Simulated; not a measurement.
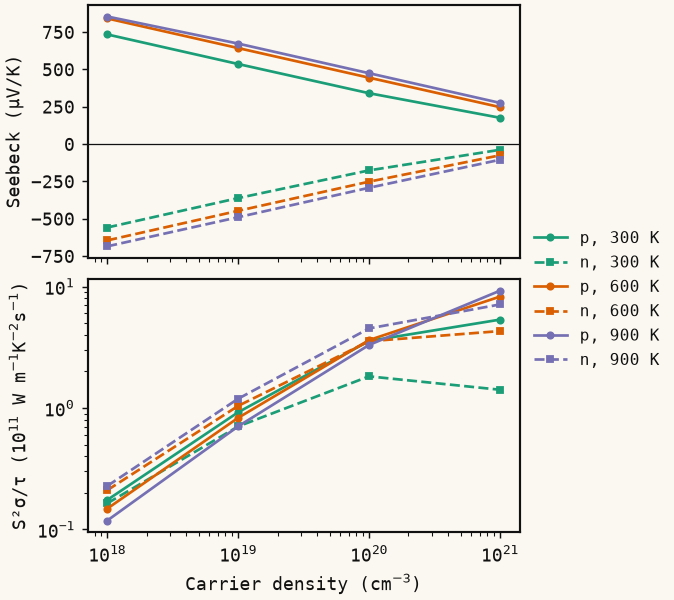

Seebeck coefficient and power factor over the relaxation time against doping (rigid bands, constant relaxation time, mean of three directions).

System: SnS$_{2}$, space group P6_3mc, 6 atoms in the cell.

```yaml
crystal:
  lattice:
    - [3.70248, 0.00000, 0.00000]
    - [-1.85124, 3.20644, 0.00000]
    - [0.00000, 0.00000, 13.97137]
  atoms:
    - { symbol: Sn, position: [0.33333, 0.66667, 0.62500] }
    - { symbol: Sn, position: [0.66667, 0.33333, 0.12500] }
    - { symbol: S, position: [0.66667, 0.33333, 0.73079] }
    - { symbol: S, position: [0.33333, 0.66667, 0.23079] }
    - { symbol: S, position: [0.00000, 0.00000, 0.01921] }
    - { symbol: S, position: [0.00000, 0.00000, 0.51921] }
```

Computed with an electronic-structure code: DFT PBE, scalar-relativistic, plane waves, PAW, no spin polarisation, 12×12×2 k mesh, 420 eV cutoff, Gaussian smearing of 0.02 eV.

What are the Seebeck coefficients at 300 K and 10¹⁹ cm⁻³, and what do they say about the bands?

At 300 K and 10¹⁹ cm⁻³ the Seebeck coefficient is 536 μV/K for holes and −362 μV/K for electrons; the larger size for holes shows the larger density-of-states mass of the valence band.

Which case has the largest power factor over τ?

The largest power factor over τ is for p type at 10²¹ cm⁻³ and 900 K, about 9.2 × 10¹¹ W m⁻¹ K⁻² s⁻¹.

The bands are interpolated from a finite k mesh, so the values are approximate.

The run behind this (6 atoms in its input, 3 SCF iterations) took 23 min of wall time on 2 threads of Intel Xeon at 2.5 GHz (Skylake/Cascade Lake), with a peak memory of 1.4 GiB. Launch command: `dft run input.yaml --threads 2 --pin off --max-ram 7168MiB --backend cpu --events-out ev --progress --plain --runs-dir out`. The host was shared, and the program was a development build.
